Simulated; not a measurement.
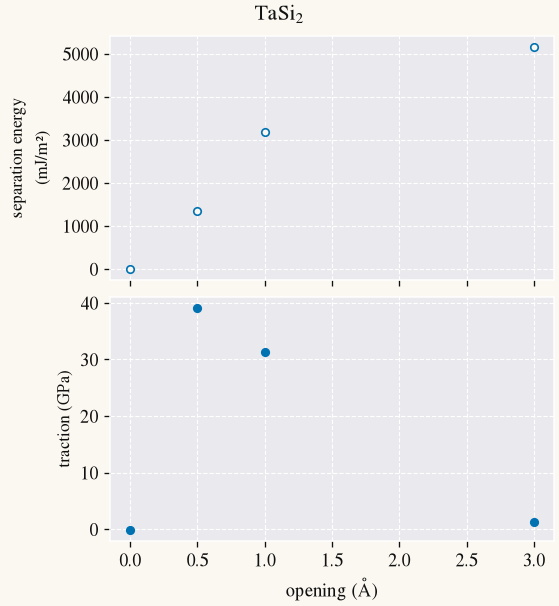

Plotted: separation energy and traction against opening for TaSi₂, space group P6_422 (No. 181).

The given structure:
```
CELL_PARAMETERS angstrom
-4.77997 0.00000 0.00000
-2.38998 -4.13957 0.00000
0.00000 0.00000 13.10951
ATOMIC_POSITIONS crystal
Ta 0.50000 0.00000 0.75000
Ta 0.50000 0.00000 0.25000
Ta 0.00000 0.50000 0.08333
Ta 0.00000 0.50000 0.58333
Ta 0.50000 0.50000 0.91667
Ta 0.50000 0.50000 0.41667
Si 0.15827 0.68345 0.75000
Si 0.15827 0.68345 0.25000
Si 0.31655 0.84173 0.08333
Si 0.31655 0.84173 0.58333
Si 0.15827 0.15827 0.91667
Si 0.15827 0.15827 0.41667
Si 0.84173 0.31655 0.75000
Si 0.84173 0.31655 0.25000
Si 0.68345 0.15827 0.08333
Si 0.68345 0.15827 0.58333
Si 0.84173 0.84173 0.91667
Si 0.84173 0.84173 0.41667
```

Method: rigid opening of a crystal across a plane by lengthening cell vector c along the normal, one cut a cell, unrelaxed, by plane-wave density functional theory with PAW datasets, free energies less that of the undisturbed cell; scalar-relativistic. Level: r2SCAN, no spin polarisation.

wave cutoff 500 eV; k mesh 9×9×3; occupations Gaussian; smearing width 0.15 eV; k shift (0, 0, 0) (mesh steps); start relaxed; height of the cut 0 (fraction of cell vector c).

The point at opening 2.0 Å is left out of the plot. What does the calculation give there?

```tsv
opening (Å)	separation energy (mJ/m²)	traction (GPa)
2.0	4857.0	6.15
```

Run times: 5 of the runs behind this (r2SCAN single point; inputs of 18 atoms) needed 66 s to 2.3 min of wall time each (median 1.9 min), on 2 threads of Arm Neoverse V2. Launch command: `dft run input.yaml --threads 2 --pin off --max-ram 5120MiB --backend cpu --events-out ev --progress --plain --runs-dir out`. The hosts were shared, so the times are rough. The program was a development build.
